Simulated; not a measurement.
Input file:

```
crystal:
  lattice:
    - [-8.2051404881, 2.7350468294, -5.4700936587]
    - [8.2051404881, -2.7350468294, -5.4700936587]
    - [-2.7350468294, -8.2051404881, 5.4700936587]
  atoms:
    - { symbol: Al, position: [0.575, 0.775, 0.1], spin: 0.2 }
    - { symbol: Si, position: [0.425, 0.725, 0.4] }
    - { symbol: Si, position: [0.125, 0.625, 1.0] }
    - { symbol: Si, position: [0.275, 0.675, 0.7] }
    - { symbol: Si, position: [0.975, 0.575, 0.3] }
    - { symbol: Si, position: [0.825, 0.525, 0.6] }
    - { symbol: Si, position: [0.675, 0.475, 0.9] }
    - { symbol: Si, position: [0.525, 0.425, 0.2] }
    - { symbol: Si, position: [0.225, 0.325, 0.8] }
    - { symbol: Si, position: [0.375, 0.375, 0.5] }
    - { symbol: Si, position: [0.075, 0.275, 0.1] }
    - { symbol: Si, position: [0.925, 0.225, 0.4] }
    - { symbol: Si, position: [0.775, 0.175, 0.7] }
    - { symbol: Si, position: [0.625, 0.125, 0.0] }
    - { symbol: Si, position: [0.475, 0.075, 0.3] }
    - { symbol: Si, position: [0.175, 0.975, 0.9] }
    - { symbol: Si, position: [0.325, 0.025, 0.6] }
    - { symbol: Si, position: [0.025, 0.925, 0.2] }
    - { symbol: Si, position: [0.725, 0.825, 0.8] }
    - { symbol: Si, position: [0.875, 0.875, 0.5] }
    - { symbol: Si, position: [0.5, 0.5, 0.0], spin: 0.2 }
    - { symbol: Si, position: [0.35, 0.45, 0.3] }
    - { symbol: Si, position: [0.05, 0.35, 0.9] }
    - { symbol: Si, position: [0.2, 0.4, 0.6] }
    - { symbol: Si, position: [0.9, 0.3, 0.2] }
    - { symbol: Si, position: [0.75, 0.25, 0.5] }
    - { symbol: Si, position: [0.6, 0.2, 0.8] }
    - { symbol: Si, position: [0.45, 0.15, 0.1] }
    - { symbol: Si, position: [0.15, 0.05, 0.7] }
    - { symbol: Si, position: [0.3, 0.1, 0.4] }
    - { symbol: Si, position: [1.0, 1.0, 1.0] }
    - { symbol: Si, position: [0.85, 0.95, 0.3], spin: 0.2 }
    - { symbol: Si, position: [0.7, 0.9, 0.6] }
    - { symbol: Si, position: [0.55, 0.85, 0.9], spin: 0.2 }
    - { symbol: Si, position: [0.4, 0.8, 0.2], spin: 0.2 }
    - { symbol: Si, position: [0.1, 0.7, 0.8] }
    - { symbol: Si, position: [0.25, 0.75, 0.5] }
    - { symbol: Si, position: [0.95, 0.65, 0.1] }
    - { symbol: Si, position: [0.65, 0.55, 0.7] }
    - { symbol: Si, position: [0.8, 0.6, 0.4] }
  host:
    lattice:
      - [0.0, 2.7350468294, 2.7350468294]
      - [2.7350468294, 0.0, 2.7350468294]
      - [2.7350468294, 2.7350468294, 0.0]
    atoms:
      - { symbol: Si, position: [0.25, 0.25, 0.25] }
      - { symbol: Si, position: [0.0, 0.0, 0.0] }
basis:
  ecutwfc: 420
  xc_grid: 2
kpoints:
  mp_grid: { grid: [3, 3, 3], shift: [0.0, 0.0, 0.0] }
hamiltonian:
  xc: pbe
scf:
  occupations: { method: gaussian, width: 0.01 }
output:
  forces: true
  stress: false
  eigenvalues: true
  populations: true
  charged_corrections:
    defect_position: [0.575, 0.775, 0.1]
    epsilon: [[12.9823, 0.0, 0.0], [0.0, 12.9823, 0.0], [0.0, 0.0, 12.9823]]
  write_density: true
  write_potential: true
  elf: true
  volumetric_format: npy
magnetization:
  spin_polarized: true
relax:
  adjacent_minimum: "off"
  f_tol: 0.025
  max_steps: 45
```

Command:

```sh
dft run input.yaml --threads 4 --pin off --max-ram 8192MiB --backend cpu --events-out ev --progress --plain --runs-dir out
```

The fields are those of the relaxed geometry.

The program warned that a starting moment wasn't kept; spin-polarised, but the moments vanished.

The calculation used DFT PBE, scalar-relativistic, plane waves, PAW.

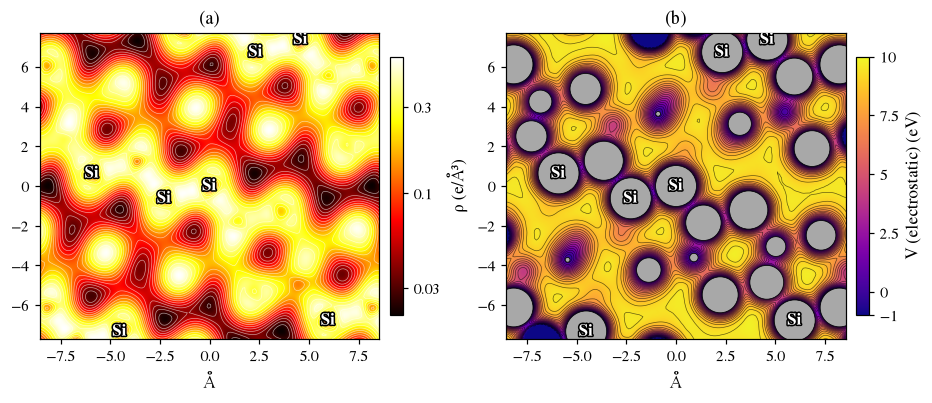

AlSi39 (cell with a defect). (a) valence electron density; (b) electrostatic potential (local pseudopotential plus Hartree) felt by an electron on the (111) plane of the calculation cell. Grey discs cover the atomic cores in the potential map.

Q: Interpret the plot.

A: Atoms in the plane: Si.
Atoms just off the plane (Al, 0.7 Å away and Si, 0.3 Å away) can leave unmarked features too.
Si–Si (2.37 Å): ρ at the midpoint is about 0.56 e/Å³.
Between the atoms the lowest density in this plane is 0.02 e/Å³.
Outside the cores the potential energy rises away from the atoms and is highest about 2.2 Å from the nearest atoms; its zero is arbitrary.

Run time: the PBE relaxation behind this (40 atoms in its input) needed 2.9 min (wall time) on 4 threads of Arm Neoverse V2, with a peak memory of 2.6 GiB. The machine was shared, and the program was a development build.
